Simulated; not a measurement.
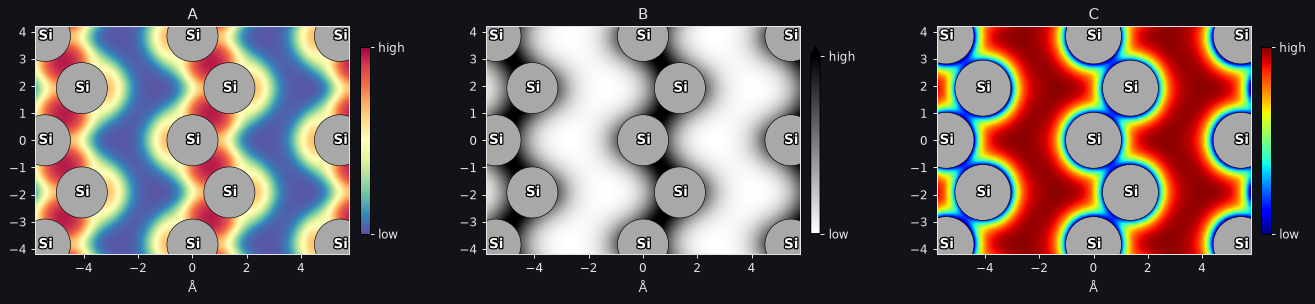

Si: 3 fields on the (101) plane of the conventional cell, with unlabelled colour scales. Grey discs cover the atomic cores.

Space group Fd-3m; a structure from a database of computed crystals, not necessarily the ambient phase.

Method: DFT PBEsol, scalar-relativistic, plane waves, PAW.

The panels show electron localisation function, electrostatic potential energy of an electron and valence pseudo-density in some order. Assign them.

Panel A: electron localisation function. Panel B: valence pseudo-density. Panel C: electrostatic potential energy of an electron (low next to the atoms, rising into the space between them). From the grid: Si–Si (2.35 Å): ρ is about 0.56 e/Å³ halfway; the ELF peaks at about 0.95 between the atoms: a covalent bond.

Timing: a run of the PBEsol cell relaxation behind this (2 atoms in its input) took 1.7 s on 8 threads of Intel Xeon at 2.7 GHz, with a peak memory of 0.37 GiB. The host was shared, so the time is rough. The program was a development build.
